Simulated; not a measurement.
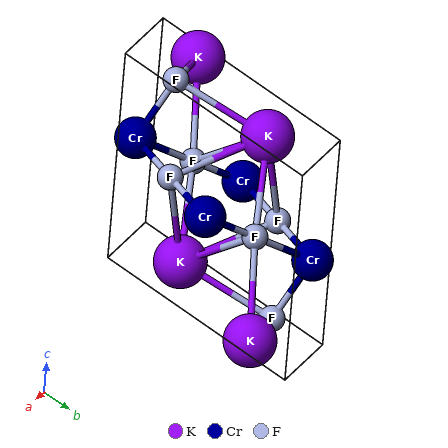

System: KCrF₃, space group I4/mcm (No. 140). The picture shows the cell.

Structure:
```xyz
10
Lattice="-3.0261 3.0261 4.0110 3.0261 -3.0261 4.0110 3.0261 3.0261 -4.0110" Properties=species:S:1:pos:R:3 pbc="T T T"
K     0.0000    0.0000    2.0055
K     0.0000    0.0000    6.0165
Cr    0.0000    3.0261    0.0000
Cr    3.0261    0.0000    0.0000
F     0.0000    3.0262    2.0055
F     3.0261    0.0000    2.0055
F     1.4041    4.4303    0.0000
F     1.6220    1.4041    0.0000
F     1.6220   -1.4041    4.0110
F     1.4041    1.6220    4.0110
```

Computed with an electronic-structure code: several magnetic starts of one crystal ranked with cell and atoms relaxed in each order, signs over the magnetic atoms (u up, d down); plane-wave DFT of a periodic cell. Level: PBE.

cell charge 0 e; exact exchange fraction 0; dispersion correction none; potentials PAW default; wave cutoff 420 eV; k mesh 8x8x8; k shift none; occupation rule Gaussian; occupation width 0.1 eV.

Predict the energy above the lowest of each magnetic start. The cases: non-magnetic; ferromagnetic.

Among these starts the lowest is ferromagnetic; non-magnetic is 402 meV/atom higher. The largest site moment, in μB, is 0.000 for non-magnetic and 3.073 for ferromagnetic. The final order is non-magnetic for non-magnetic and ferromagnetic for ferromagnetic.

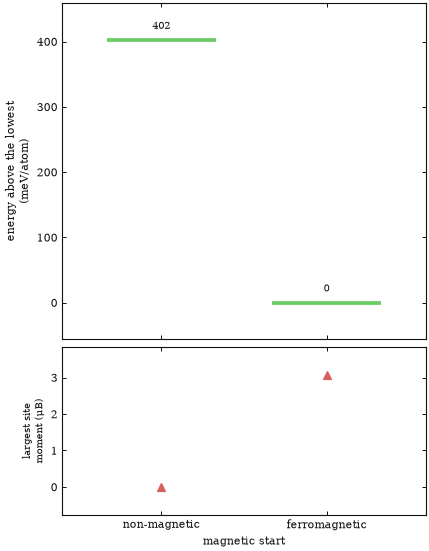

Timing: of two timed runs behind this (PBE cell relaxation; inputs of 10 atoms), the shorter took 5.4 min of wall time and the longer 11 min, on 2 threads of Intel Xeon at 2.5 GHz (Skylake/Cascade Lake). Launch command: `dft run input.yaml --threads 2 --pin off --max-ram 5120MiB --backend cpu --events-out ev --progress --plain --runs-dir out`. The hosts were shared, and the program was a development build.
